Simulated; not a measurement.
Take the following structure.

```cif
data_structure
_symmetry_space_group_name_H-M 'P -4 m 2'
_symmetry_Int_Tables_number 115
_cell_length_a 3.8961
_cell_length_b 3.8961
_cell_length_c 5.5020
_cell_angle_alpha 90.000
_cell_angle_beta 90.000
_cell_angle_gamma 90.000
_cell_volume 83.52
loop_
_atom_site_label
_atom_site_type_symbol
_atom_site_symmetry_multiplicity
_atom_site_Wyckoff_symbol
_atom_site_fract_x
_atom_site_fract_y
_atom_site_fract_z
_atom_site_occupancy
Al1 Al 1 c 0.50000 0.50000 0.50000 1
Ga1 Ga 1 a 0.00000 0.00000 0.00000 1
P1 P 2 g 0.00000 0.50000 0.25116 1
```

### Interpret the file: composition, symmetry and coordination.

The formula is AlGaP₂. The structure has P-4m2 (No. 115) symmetry and a primitive tetragonal lattice. The cell comprises 1 formula unit: 1 Al, 1 Ga, 2 P. The polyhedra are AlP4 tetrahedra and GaP4 tetrahedra; they share corners. Al bonds to four P in a tetrahedral arrangement at 2.38 Å. Ga bonds to four P in a tetrahedral arrangement at 2.39 Å. P sits among two Al and two Ga in a tetrahedral arrangement (2.38 Å to Al, 2.39 Å to Ga). The bonds build a three-dimensional framework.

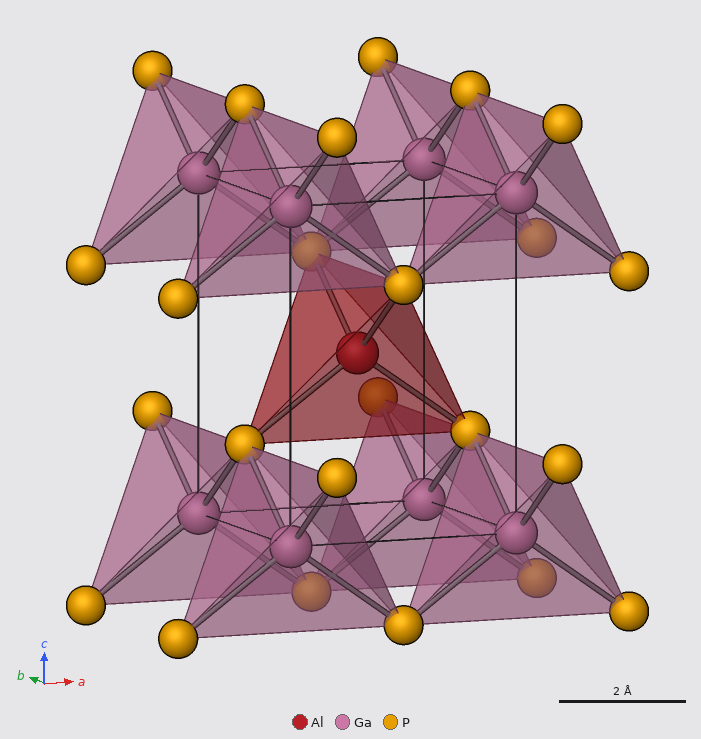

Crystal structure, polyhedral style, seen slightly off an axis. The conventional unit cell is drawn as a box. Some atoms of the next cells are drawn as well.

It derives from a structure listed in the Materials Project. Earlier steps of the study, as a rule a relaxation of our own, may have changed the cell and positions, so they can lie some per cent off the listed ones. It was run through an electronic-structure code as a DFT input.

Timing: a run of the calculation behind this (4 atoms in its input) needed 8.1 s (wall time) on 4 threads of Arm Neoverse V1, with a peak memory of 0.44 GiB. Launch command: `dft run input.yaml --threads 4 --pin off --max-ram 8192MiB --backend cpu --events-out ev --progress --plain --runs-dir out`. The host was shared, and the program was a development build.
